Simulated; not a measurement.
Al12NiN12: single-point calculation (part 3 of 4)

Continued. System: Al12NiN12 (slab, 25 atoms in the cell). Method: DFT PBE+D3(BJ), scalar-relativistic, plane waves, PAW, spin-polarised; cutoff 420 eV, 5×6×1 k-mesh, Gaussian smearing of 0.05 eV, collinear spins. The structure derives from an entry of the Crystallography Open Database. It belongs to a series of runs on one base structure; here: Ni lifted by +2.00 A from its best place.

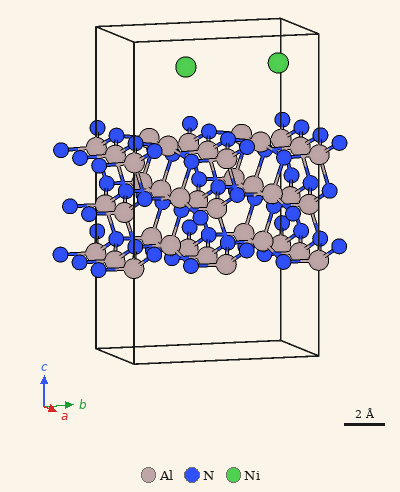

**Figure 1.** The structure (ball-and-stick view of the 1 × 2 repeat of the cell, with the vacuum cut short, seen slightly off an axis; bonded neighbours outside the cell are drawn too). An atom can appear more than once, as a periodic image.

Log, continued:
```
SCF iter   1: F=—  HF=-16922.055696 eV  |F-HF|=—  |Δ(HF+E_count)|=         —  Δρ=1.85e-6 (↑3.45e-7 ↓1.85e-6)  dr2=1.08e-8  dr2_m=5.99e-9  M=2.000 μB ∫|m|=2.028 μB  ethr=9.50e-12  p=-0.074 e·Å  D=-1.72e-2 V/Å  ΔV_dip=0.43 eV  dr2_dipole=1.65e-13  V_vac-E_F(+/−)=4.45/4.01 eV  ⟨swp⟩=1.0  Hψ=10052  notcnv=0
efield: sawtooth ramp at fractional position 0.0065 (kept from the solve that this one continues, or follows in the run), width 0.0400; the density the first Hamiltonian is built on has a dipole p = -0.074 e·Å; the dipole correction subtracts the counter field D = -1.72e-2 V/Å, which shifts the + side's vacuum level by +0.43 eV against the − side's; the planar-averaged density in the ramp window peaks in size at 4.9e-7 e/Å³
preconditioner: auto → LDOS  [metal: Δε(μ)=0.028 eV  Ē_g=10.536 eV  σ=0.050 eV  W_gap=0.30  n_scr=102 (ndim 8)  ℏωp=13.7 eV  f_vac=0.551  D(μ)=12.02/eV (n_scr^D=64)]
spin=Collinear: LDOS preconditioning applied to the charge; magnetization (m = ρ↑ − ρ↓) channel mixes plain (no charge-response kernel on spin).
SCF iter   2: F=—  HF=-16922.055555 eV  |F-HF|=—  |Δ(HF+E_count)|=   1.41e-4  Δρ=2.67e-4 (↑5.94e-5 ↓2.67e-4)  dr2=2.66e-4  dr2_m=1.04e-4  M=2.000 μB ∫|m|=2.028 μB  ethr=8.77e-7  p=-0.076 e·Å  D=-1.75e-2 V/Å  ΔV_dip=0.44 eV  dr2_dipole=7.76e-6  V_vac-E_F(+/−)=4.45/4.00 eV  ⟨swp⟩=1.0  Hψ=8980  notcnv=0
SCF iter   3: F=—  HF=-16922.055596 eV  |F-HF|=—  |Δ(HF+E_count)|=   4.10e-5  Δρ=1.56e-4 (↑2.38e-5 ↓1.56e-4)  dr2=1.08e-4  dr2_m=3.46e-5  M=2.000 μB ∫|m|=2.028 μB  ethr=4.78e-7  p=-0.074 e·Å  D=-1.70e-2 V/Å  ΔV_dip=0.43 eV  dr2_dipole=1.92e-6  V_vac-E_F(+/−)=4.45/4.02 eV  ⟨swp⟩=1.0  Hψ=5698  notcnv=0
SCF iter   4: F=—  HF=-16922.055693 eV  |F-HF|=—  |Δ(HF+E_count)|=   9.72e-5  Δρ=1.29e-5 (↑2.91e-6 ↓1.29e-5)  dr2=2.16e-6  dr2_m=2.75e-7  M=2.000 μB ∫|m|=2.028 μB  ethr=1.76e-7  p=-0.074 e·Å  D=-1.71e-2 V/Å  ΔV_dip=0.43 eV  dr2_dipole=3.48e-8  V_vac-E_F(+/−)=4.45/4.01 eV  ⟨swp⟩=1.0  Hψ=5455  notcnv=0
SCF iter   5: F=—  HF=-16922.055696 eV  |F-HF|=—  |Δ(HF+E_count)|=   3.05e-6  Δρ=9.75e-6 (↑7.28e-7 ↓9.75e-6)  dr2=2.05e-7  dr2_m=1.61e-7  M=2.000 μB ∫|m|=2.028 μB  ethr=2.49e-9  p=-0.074 e·Å  D=-1.72e-2 V/Å  ΔV_dip=0.43 eV  dr2_dipole=8.52e-11  V_vac-E_F(+/−)=4.45/4.01 eV  ⟨swp⟩=1.0  Hψ=7280  notcnv=0
SCF iter   6: F=—  HF=-16922.055696 eV  |F-HF|=—  |Δ(HF+E_count)|=   3.74e-9  Δρ=3.47e-6 (↑7.18e-7 ↓3.47e-6)  dr2=8.73e-8  dr2_m=1.49e-8  M=2.000 μB ∫|m|=2.028 μB  ethr=8.77e-11  p=-0.074 e·Å  D=-1.72e-2 V/Å  ΔV_dip=0.43 eV  dr2_dipole=6.69e-10  V_vac-E_F(+/−)=4.45/4.01 eV  ⟨swp⟩=2.0  Hψ=5780  notcnv=0
SCF iter   7: F=-16922.055696 eV  HF=-16922.055696 eV  |F-HF|=2.00e-9  |Δ(HF+E_count)|=   3.22e-9  Δρ=4.43e-7 (↑2.86e-7 ↓4.43e-7)  dr2=2.02e-9  dr2_m=2.88e-10  M=2.000 μB ∫|m|=2.028 μB  ethr=8.77e-11  p=-0.074 e·Å  D=-1.72e-2 V/Å  ΔV_dip=0.43 eV  dr2_dipole=1.61e-10  V_vac-E_F(+/−)=4.45/4.01 eV  ⟨swp⟩=1.0  Hψ=7262  notcnv=0
an SCF along what the orbitals of the run's state read of its open shells (or to have them read: on a GPU, or by another smearing), with 1 of the crystal's symmetry operations given up (16 k-points in place of 12), reached no lower state that the run goes on to. This is no proof of a minimum
iter 1 solved again at ethr=2.35e-11 eV; its pass at ethr=8.77e-7 eV (dr2=2.68e-8 eV) is discarded
SCF iter   1: F=—  HF=-16922.055696 eV  |F-HF|=—  |Δ(HF+E_count)|=         —  Δρ=1.85e-6 (↑3.45e-7 ↓1.85e-6)  dr2=1.08e-8  dr2_m=5.99e-9  M=2.000 μB ∫|m|=2.028 μB  ethr=2.35e-11  p=-0.074 e·Å  D=-1.72e-2 V/Å  ΔV_dip=0.43 eV  dr2_dipole=1.54e-13  V_vac-E_F(+/−)=4.45/4.01 eV  ⟨swp⟩=1.2  Hψ=38478  notcnv=0
efield: sawtooth ramp at fractional position 0.0065 (kept from the solve that this one continues, or follows in the run), width 0.0400; the density the first Hamiltonian is built on has a dipole p = -0.074 e·Å; the dipole correction subtracts the counter field D = -1.72e-2 V/Å, which shifts the + side's vacuum level by +0.43 eV against the − side's; the planar-averaged density in the ramp window peaks in size at 4.9e-7 e/Å³
spin=Collinear: LDOS preconditioning applied to the charge; magnetization (m = ρ↑ − ρ↓) channel mixes plain (no charge-response kernel on spin).
SCF iter   2: F=—  HF=-16922.087113 eV  |F-HF|=—  |Δ(HF+E_count)|=   3.14e-2  Δρ=1.49e-2 (↑1.01e-3 ↓1.49e-2)  dr2=6.82e-1  dr2_m=3.67e-1  M=2.000 μB ∫|m|=2.021 μB  ethr=8.77e-7  p=-0.047 e·Å  D=-1.09e-2 V/Å  ΔV_dip=0.27 eV  dr2_dipole=6.02e-3  V_vac-E_F(+/−)=4.66/4.38 eV  ⟨swp⟩=1.5  Hψ=13080  notcnv=0
SCF iter   3: F=—  HF=-16922.048970 eV  |F-HF|=—  |Δ(HF+E_count)|=   3.81e-2  Δρ=2.21e-3 (↑2.40e-4 ↓2.21e-3)  dr2=3.55e-2  dr2_m=7.14e-3  M=2.000 μB ∫|m|=2.026 μB  ethr=8.77e-7  p=-0.078 e·Å  D=-1.81e-2 V/Å  ΔV_dip=0.46 eV  dr2_dipole=1.65e-7  V_vac-E_F(+/−)=4.54/4.08 eV  ⟨swp⟩=1.0  Hψ=7714  notcnv=0
an SCF along what the orbitals of the run's state read of its open shells (or to have them read: on a GPU, or by another smearing), with 1 of the crystal's symmetry operations given up (16 k-points in place of 12), reached no lower state that the run goes on to. This is no proof of a minimum
WARN: The output density's exchange-correlation potential varies sharply where the density is thin. Do not read a vacuum level from v_tot or v_xc, or from such a field of the output density. On a cell that repeats whose density bears no net charge and no dipole along the vacuum's axis use v_es (v_loc + v_h of the components); under efield.dipole_correction with no amplitude use v_es + v_field, which holds any external_charges[].barrier, or the levels of the report's work_function block, which leave it out; under a non-zero efield.amplitude the vacuum is tilted and has no level; on a cell that repeats and bears such a dipole with no correction it is tilted too, and efield.dipole_correction with no amplitude gives each side of its ramp a level where efield: is served; in a cell that repeats whose density bears a net charge (total_charge, or a fill off its count) it is curved and has none; of a slab under crystal.periodic whose density bears no net charge use v_es, which has a level on each side, short of where the two are joined; of another it falls or rises all the way out and has none; of a slab beside external_charges read slab_vacuum_level instead, which it has where they leave it neutral. The grid or the basis barely resolves most such structure, and the values can differ between equally converged runs; as a rule a tighter scf.convergence.dr2_threshold does not remove it. Where the density itself ripples (under the LDA too) a higher basis.ecutwfc lessens it. The files hold the spikes' plane waves up to the density's cutoff. Files: v_tot_of_output_density and the like, and their columns of v_z.tsv (output.write_potential); v_xc_of_output_density and the like, and their columns of v_comp_z.tsv (output.write_potential_components). Measured: with its Gaussian average of σ = 0.25 Å subtracted twice, the exchange-correlation potential is over 0.1 eV at 3574 of the grid points where the equally averaged density (valence and model cores) is under 1e-3 e/Å³, and 1.87 eV at the most among them, at an averaged density of 1.0e-3 e/Å³. The input density's (outcome.potential() and, of a run that writes arrays, v_tot and v_xc) is over 0.1 eV, so measured, at 2985 points of its own thin density, 1.87 eV at the most. See output.write_potential in the manual, Limitations
SCF converged after 37 iterations
Magnetization: 2.0000 μB (58.0000 up, 56.0000 down)
Absolute magnetization: 2.0282 μB (∫|ρ↑−ρ↓|, with the PAW one-centre terms)
Spin contamination: 0.0046 ħ² per cell (⟨S²⟩ above its minimum at these occupations)
Per-site moments (μB) at R_I (Å): [(-3.2754476104065298e-6, 0.7792480986713982), (-3.275447610331357e-6, 0.7792480986713981), (9.849920085288396e-5, 0.7792480986713982), (9.849920085286576e-5, 0.7792480986713981), (-1.1789651633237216e-6, 0.7792480986713981), (1.3949522095293242e-6, 0.7792480986713982), (0.0001500648044592578, 0.7792480986713981), (3.900637743666508e-5, 0.7792480986713982), (0.0001251572200517527, 0.7740395827188802), (-9.722809658492129e-7, 0.7740395827188803), (0.00018431256890728468, 0.77128062780901), (6.55160922496921e-5, 0.77128062780901), (-5.90602816418574e-7, 0.77128062780901), (-5.906028163994056e-7, 0.77128062780901), (0.0019022611802320141, 0.7740395827188802), (0.0019022611802320187, 0.7740395827188803), (7.42684010594726e-5, 0.7563836881998508), (7.426840105947503e-5, 0.7563836881998509), (0.0008685539547231699, 0.7581058301892489), (0.0008685539547231807, 0.7581058301892492), (0.00022247054699436503, 0.7299594256749411), (-1.6360417042654855e-5, 0.7299594256749411), (0.030024231334024733, 0.7299594256749411), (0.0022294263778518926, 0.7299594256749411), (1.6995242173206961, 1.487433986953009)]
Free energy (F): -16922.055696 eV
Harris-Foulkes:  -16922.055696 eV  (|F-HF|=5.90e-9)
Internal energy: -16922.040670 eV  (E = F + TS)
E sigma→0 (E₀):  -16922.048183 eV
Entropy (-TS):   -0.015026 eV (-0.601 meV/atom)
Fermi energy:    0.219044 eV
Dipole field:    D = -0.017171 V/Å  (p = -0.074283 e·Å, saw-weighted, corrected)
Work function:   Φ+ = 4.4483 eV   Φ− = 4.0142 eV
Levels:          The Fermi level and band energies are counted from a zero that moves with the ramp; work functions are not
--- Per-component energies (eV) ---
  E_band       = -1193.023592
  E_kinetic    = 2171.832999
  E_local      = -62481.644933  (includes V_loc(G=0)·N_el)
  E_nonlocal   = 1318.246959
  E_hartree    = 30003.777195
  E_xc         = -1292.009006
  E_vxc        = -1384.370831  (∫ρ·V_xc dr)
  E_paw        = -8781.685346  (= ΣΔE_a)
  E_vpaw       = -823.348425  (= ΣTr[D̂ρ^β])
  E_aug_tail   = 0.001656  (compensation charges beyond the density's cutoff)
  E_efield     = 0.000638  (sawtooth field / dipole correction)
  E_vefield    = -1.299828  (∫n·V_field dr)
  E_ewald      = 22144.554032
  E_disp       = -5.114864  (pairwise vdW)
  E_smearing   = -0.015026  (= −TS)
  E_closure    = -0.000000  (closes the sum)
  Σ components = -16922.055696   (vs F -16922.055696, Δ=0.00e0)
--- Forces (eV/Å), atoms counted from 1 ---
  atom   1  Al    -0.00097557    -1.80974954     1.87069385
  atom   2  Al     0.00097557    -1.80974954     1.87069385
  atom   3  N      0.00029402     0.79902243     0.34998263
  atom   4  N     -0.00029402     0.79902243     0.34998263
  atom   5  Al    -0.00000000     1.01824462    -1.71877877
  atom   6  Al    -0.00000000     1.01666117    -1.71919922
  atom   7  N     -0.00000000     0.31926900    -1.30039717
  atom   8  N     -0.00000000     0.31883816    -1.30564388
  atom   9  Al     0.00000000    -0.33289844     0.36043658
  atom  10  Al     0.00000000    -0.33048118     0.34957371
  atom  11  N      0.00000000    -0.00628631     0.43723405
  atom  12  N      0.00000000    -0.00624708     0.44309632
  atom  13  Al    -0.00947595     0.02612680     0.02009431
  atom  14  Al     0.00947595     0.02612680     0.02009431
  atom  15  N      0.02574453     0.00914696     0.02509049
  atom  16  N     -0.02574453     0.00914696     0.02509049
  atom  17  Al    -0.08151486    -0.08419154     0.01019763
  atom  18  Al     0.08151486    -0.08419154     0.01019763
  atom  19  N      0.00233522    -0.02818009    -0.07068528
  atom  20  N     -0.00233522    -0.02818009    -0.07068528
  atom  21  Al     0.00000000     0.25349807     0.38256587
  atom  22  Al     0.00000000     0.04790893     0.09928667
  atom  23  N      0.00000000    -0.11074547     0.08610519
  atom  24  N      0.00000000    -0.01415591    -0.00845348
  atom  25  Ni    -0.00000000     0.00213288    -0.51656799
  max |Σ_I F_I| component: 8.85e-5 eV/Å
--- Stress (GPa, compression-positive) ---
        1.241395       0.000000       0.000000
        0.000000      -1.220692       0.136034
        0.000000       0.136017      -0.631154
  P = ⅓ Tr σ = -0.2035 GPa (-2.035 kbar)
--- Band table (eV; the first three rows and the last of 24) ---
  k-point 0 ↑: bands = ["-103.1215", "-63.8876", "-63.6318", "-63.1131", "-16.3424", "-15.6807", "-14.8565", "-14.8466", "-14.8282", "-14.1564", "-14.0379", "-13.8907", "-13.4526", "-13.2317", "-12.9802", "-12.7218", "-7.0555", "-6.5565", "-6.4358", "-6.3862", "-6.1044", "-5.6703", "-5.6616", "-5.0836", "-5.0671", "-4.9375", "-4.8849", "-4.8294", "-4.5110", "-4.3057", "-4.2987", "-4.0760", "-3.4472", "-3.2372", "-3.2253", "-3.1848", "-3.0445", "-2.9540", "-2.8727", "-2.4836", "-2.4592", "-2.3919", "-2.3704", "-2.2711", "-2.0645", "-1.8896", "-1.6158", "-1.5487", "-1.4416", "-1.4318", "-1.3768", "-1.2309", "-1.1942", "-1.1324", "-1.0275", "-0.9139", "-0.7668", "-0.5394", "0.7928", "2.0075", "2.2327", "3.0984", "3.8300", "3.8955", "4.0095", "4.3083", "4.4027", "4.6063", "4.6967", "4.7145", "4.8485", "5.0688", "5.4786", "5.5090", "5.6856", "5.7898", "5.9266", "6.0047", "6.1978", "6.2765", "6.4160", "6.9342", "6.9650"]
  k-point 1 ↑: bands = ["-103.1215", "-63.8876", "-63.6318", "-63.1131", "-16.2457", "-15.6168", "-14.8161", "-14.8069", "-14.7983", "-14.3252", "-14.0779", "-13.9216", "-13.5408", "-13.2225", "-13.0622", "-12.7054", "-6.7477", "-6.6708", "-6.5784", "-6.4883", "-6.0374", "-6.0045", "-5.9786", "-5.4396", "-5.3186", "-5.0723", "-4.5129", "-4.2999", "-4.2342", "-4.1480", "-4.1121", "-4.0844", "-3.5410", "-3.3901", "-3.0086", "-2.9585", "-2.8679", "-2.6582", "-2.6463", "-2.5275", "-2.4684", "-2.4569", "-2.3900", "-2.1402", "-2.0585", "-1.9786", "-1.9764", "-1.6060", "-1.4444", "-1.4316", "-1.4182", "-1.2089", "-1.1975", "-1.1264", "-1.0192", "-0.9291", "-0.8123", "-0.4519", "0.9918", "2.1141", "2.1510", "2.9470", "3.8586", "4.0040", "4.1461", "4.2066", "4.2511", "4.5243", "4.6165", "4.7331", "4.7715", "4.9494", "5.2346", "5.5040", "5.5826", "5.7171", "5.8781", "5.9516", "6.1868", "6.3556", "6.5236", "6.7733", "6.9177"]
  k-point 2 ↑: bands = ["-103.1215", "-63.8876", "-63.6318", "-63.1131", "-15.9755", "-15.4879", "-14.8210", "-14.7225", "-14.6759", "-14.6625", "-14.1845", "-13.9968", "-13.7128", "-13.2409", "-13.1963", "-12.6717", "-6.8421", "-6.7616", "-6.6129", "-6.4616", "-6.4325", "-5.9704", "-5.9448", "-5.8037", "-5.5790", "-5.4926", "-4.1725", "-4.1691", "-3.9658", "-3.6546", "-3.5531", "-3.3400", "-3.3179", "-3.2496", "-3.1762", "-2.9688", "-2.9409", "-2.9277", "-2.4464", "-2.3999", "-2.3867", "-2.3767", "-2.2226", "-2.1773", "-2.1674", "-2.1303", "-2.0628", "-1.6262", "-1.5131", "-1.4400", "-1.4147", "-1.2039", "-1.1511", "-1.1146", "-1.0656", "-0.9066", "-0.7677", "-0.2866", "1.0995", "2.0857", "2.2316", "2.8779", "3.5421", "4.0453", "4.1419", "4.2264", "4.3879", "4.5030", "4.6299", "4.6924", "4.8172", "4.9917", "5.1935", "5.3499", "5.5171", "5.6950", "5.7052", "5.9233", "6.2174", "6.4871", "6.7662", "6.8145", "6.9059"]
  k-point 11 ↓: bands = ["-101.6832", "-62.2704", "-62.1929", "-61.9049", "-15.3859", "-15.2699", "-15.0871", "-14.9801", "-14.6875", "-14.5462", "-14.4838", "-14.3162", "-13.5651", "-13.3696", "-13.1232", "-12.9117", "-6.2405", "-6.2366", "-6.1419", "-6.1049", "-6.0333", "-5.9702", "-5.4624", "-5.4205", "-5.3122", "-5.3018", "-4.9016", "-4.8367", "-4.4649", "-4.3111", "-4.1353", "-4.0605", "-3.2457", "-3.2219", "-3.1917", "-3.1011", "-2.6678", "-2.5822", "-2.5249", "-2.5056", "-2.4532", "-2.3693", "-2.2979", "-2.1947", "-2.1323", "-2.0828", "-1.9895", "-1.8540", "-1.1791", "-1.0607", "-0.8500", "-0.7727", "-0.6634", "-0.4234", "-0.2902", "0.2283", "0.2610", "0.7815", "1.3710", "1.7085", "2.5273", "2.8540", "4.0404", "4.4874", "4.6250", "4.8356", "4.8831", "5.0992", "5.1446", "5.2459", "5.4700", "5.5409", "5.5769", "5.8259", "5.8477", "6.1002", "6.1544", "6.3807", "6.4015", "6.6113", "6.7769", "6.8632", "6.8993"]
--- Löwdin populations: 25 sites ---
  site symbol       q [e]    m [muB]
     0     Al      1.8922    -0.0001
     1     Al      1.8922    -0.0001
     2      N      5.9776     0.0001
     3      N      5.9776     0.0001
     4     Al      1.9375    -0.0000
     5     Al      1.9375    -0.0000
     6      N      6.0346     0.0002
     7      N      6.0346     0.0000
     8     Al      1.8952     0.0003
     9     Al      1.8958    -0.0002
    10      N      6.0462     0.0002
    11      N      6.0461     0.0001
    12     Al      1.9159    -0.0002
    13     Al      1.9159    -0.0002
    14      N      6.0386     0.0023
    15      N      6.0386     0.0023
    16     Al      1.9043    -0.0007
    17     Al      1.9043    -0.0007
    18      N      6.0487     0.0012
    19      N      6.0487     0.0012
    20     Al      1.8702     0.0046
    21     Al      1.8281     0.0006
    22      N      6.0437     0.0425
    23      N      6.0469     0.0029
    24     Ni     17.8940     1.9416
  spilling = 0.008203 (of n_electrons = 114.000000)
```

Run time: the PBE+D3(BJ) single point behind this (25 atoms in its input) needed 3.2 min of wall time on 4 threads of AMD EPYC 9R45 (Zen 5), with a peak memory of 4.4 GiB. The command was `dft run input.yaml --threads 4 --pin off --max-ram 10240MiB --backend cpu --events-out ev --progress --plain --runs-dir out`. The host was shared with other jobs. The program was a development build.
